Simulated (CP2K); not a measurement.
**Energy of CrBr2 along an even scaling of the cell**

System: CrBr2 (C2/m, 3 atoms in the cell).
Method: Kohn-Sham DFT of a periodic cell, PBEsol, GTH-PBE with UZH-TZVP basis (short-range sets on d metals), spin-polarised (CP2K 2026.2).

The 6 runs differ only in the geometry, by an even scaling of the cell at fixed fractional positions. The structure derives from a Materials Project entry.

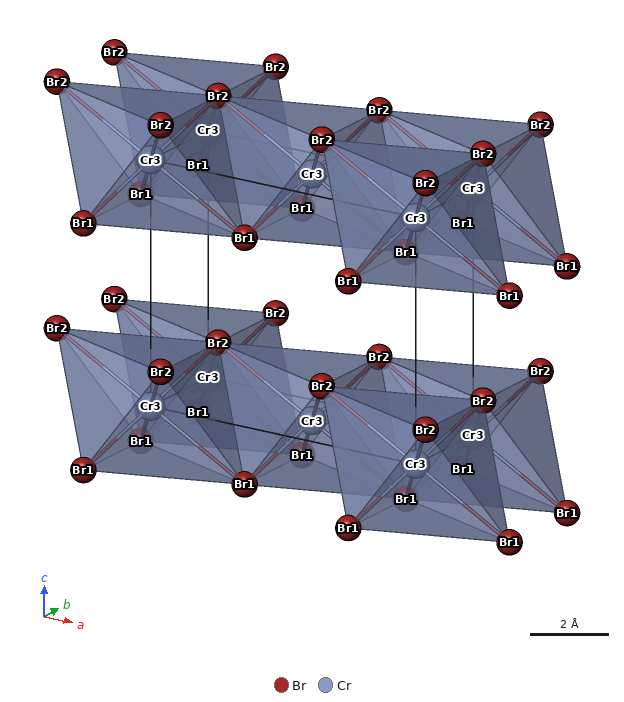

Figure 1. The structure of run 4 (polyhedral view of the cell 2 times as large as that of the calculation, set on its symmetry axes, seen slightly off an axis; polyhedra are completed across the faces of the cell; atoms are numbered from 1 in the order of the input).

### Input of run 4
```
&GLOBAL
  PROJECT crbr2_eos
  RUN_TYPE ENERGY_FORCE
  PRINT_LEVEL LOW
&END GLOBAL
&FORCE_EVAL
  METHOD QS
  STRESS_TENSOR ANALYTICAL
  &DFT
    BASIS_SET_FILE_NAME BASIS_MOLOPT_UZH
    BASIS_SET_FILE_NAME BASIS_MOLOPT_UCL
    POTENTIAL_FILE_NAME POTENTIAL_UZH
    UKS T
    MULTIPLICITY 5
    WFN_RESTART_FILE_NAME previous-RESTART.kp
    &MGRID
      CUTOFF 500
      REL_CUTOFF 60
      NGRIDS 4
    &END MGRID
    &QS
      METHOD GPW
      EPS_DEFAULT 1.0E-10
    &END QS
    &KPOINTS
      SCHEME MONKHORST-PACK 8 8 4
      GAMMA_CENTERED T
      SYMMETRY T
      SYMMETRY_BACKEND SPGLIB
    &END KPOINTS
    &SCF
      SCF_GUESS RESTART
      EPS_SCF 1.0E-6
      MAX_SCF 150
      ADDED_MOS 15 19
      CHOLESKY OFF
      EPS_EIGVAL 1.0E-7
      &DIAGONALIZATION ON
        ALGORITHM STANDARD
      &END DIAGONALIZATION
      &MIXING ON
        METHOD PULAY_MIXING
        ALPHA 0.4
        BETA 1.5
        NBUFFER 6
      &END MIXING
      &SMEAR ON
        METHOD FERMI_DIRAC
        ELECTRONIC_TEMPERATURE [K] 580.226
      &END SMEAR
    &END SCF
    &XC
      &XC_FUNCTIONAL
        &PBE
          PARAMETRIZATION PBESOL
        &END PBE
      &END XC_FUNCTIONAL
    &END XC
    &PRINT
      &KPOINTS ON
      &END KPOINTS
      &MULLIKEN ON
      &END MULLIKEN
      &MO ON
        ENERGIES T
        OCCUPATION_NUMBERS T
        &EACH
          QS_SCF 0
        &END EACH
        ADD_LAST NUMERIC
      &END MO
    &END PRINT
  &END DFT
  &SUBSYS
    &CELL
      ABC 4.1959758889 4.1959758888 6.5497625396
      ALPHA_BETA_GAMMA 95.7595112703 95.7595112702 52.1150896703
      PERIODIC XYZ
    &END CELL
    &COORD
      Br  1.8950501013 0.9266348943 4.9907411201
      Br  4.2202897796 2.0636223661 1.5180269623
      Cr  0.0000000000 0.0000000000 0.0000000000
    &END COORD
    &KIND Br
      BASIS_SET TZVP-MOLOPT-PBE-GTH-q7
      POTENTIAL GTH-PBE-q7
    &END KIND
    &KIND Cr
      BASIS_SET TZVP-MOLOPT-SR-GTH-q14
      POTENTIAL GTH-PBE-q14
      POTENTIAL_FILE_NAME GTH_POTENTIALS
      MAGNETIZATION 3.0
    &END KIND
    &PRINT
      &ATOMIC_COORDINATES ON
      &END ATOMIC_COORDINATES
      &CELL ON
      &END CELL
    &END PRINT
  &END SUBSYS
  &PRINT
    &FORCES ON
    &END FORCES
    &STRESS_TENSOR ON
    &END STRESS_TENSOR
  &END PRINT
&END FORCE_EVAL
```

Command:
```bash
OMP_NUM_THREADS=1 cp2k.psmp -i crbr2_eos.inp -o crbr2_eos.out
```

Lattice vectors (Å) and fractional positions of run 4:
```
   4.195976    0.000000    0.000000
   2.576654    3.311657    0.000000
  -0.657290   -0.321399    6.508768
Br  0.354226  0.354226  0.766772
Br  0.645774  0.645774  0.233228
Cr  0.000000  0.000000  0.000000
```

Run 2 has the same physical settings and fractional positions; its lattice vectors (Å) are:
```
   4.112034    0.000000    0.000000
   2.525107    3.245406    0.000000
  -0.644140   -0.314970    6.378558
```

### Results, with one run withheld

```csv
run,volume per atom (Å³),"free energy per atom, from the lowest run given (meV)",pressure (GPa),gap on the mesh (eV)
1,27.783,0.00,0.49,0.42
2,28.374,?,?,?
3,28.966,2.98,−1.23,0.42
4,30.148,17.24,−2.58,0.43
5,30.739,27.83,−3.15,0.43
6,31.330,40.38,−3.65,0.43
```

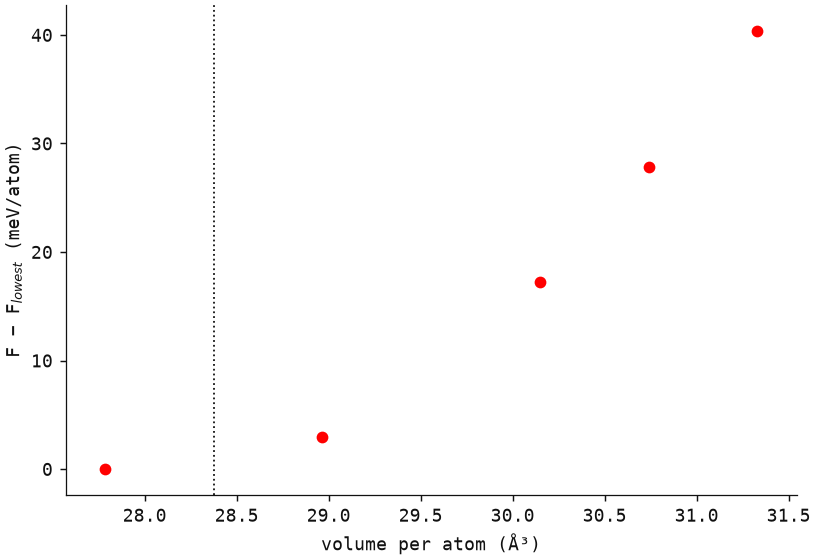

Figure 2. Free energy per atom of the runs given; the dotted line marks run 2.

Estimate the energy of run 2 from the others.

A cubic polynomial in V^(−2/3) (the Birch–Murnaghan form), fitted to the 5 runs given, misses them by under 0.01 meV per atom. With x = V^(−2/3) − 0.10416 Å⁻², it reads F = 11.304 − 5774.8 x + 6.988e+05 x² + 2.2992e+06 x³ (meV per atom). At run 2 it gives −0.10 meV per atom, and the run itself gives −0.09. The slope of the fit gives a pressure −dF/dV of −0.42 GPa there, and the run prints −0.42 GPa. The fit has its minimum at 28.093 Å³ per atom, where V d²F/dV² gives 43.1 GPa. Cell shape and fractional positions are held, so this is the stiffness under even scaling; the relaxed bulk modulus wasn't computed and can be far lower in a crystal of layers, chains or molecules like this one.

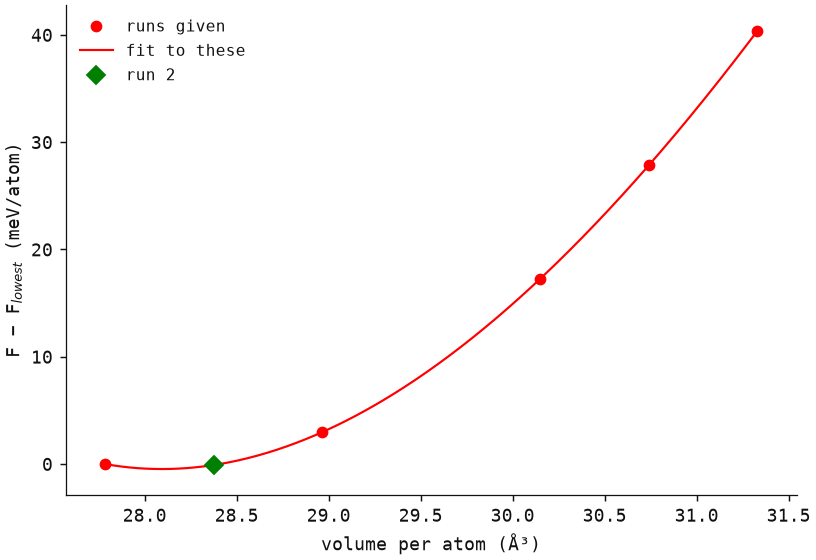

Figure 3. The fit and the withheld run.

### Some lines of the output (run 2)
```
[...]
 CELL_REF| Volume [angstrom^3]:                                        85.123236
                        Smear method:                                FERMI_DIRAC
  Step     Update method      Time    Convergence         Total energy    Change
  Fermi energy:                                                 0.13946222100773
  Total energy:                                              -113.54602403147302
  Total energy (extrapolated to T->0):                       -113.54601570299107
 MO| E(Fermi):            0.139462 a.u.          3.794960 eV
 MO| Band gap:            0.160345 a.u.          4.363212 eV
 MO| Band gap:            0.160462 a.u.          4.366404 eV
 MO| Band gap:            0.153357 a.u.          4.173057 eV
 MO| Band gap:            0.156501 a.u.          4.258619 eV
 MO| Band gap:            0.174580 a.u.          4.750566 eV
 MO| Band gap:            0.171713 a.u.          4.672543 eV
 MO| Band gap:            0.162935 a.u.          4.433681 eV
```

Cost: 6 timed runs behind this (PBEsol single point; inputs of 3 atoms) needed 49 to 55 s of wall time each (median 52 s), on one thread of Arm Neoverse V1. The hosts were shared with other jobs, which can slow a run.
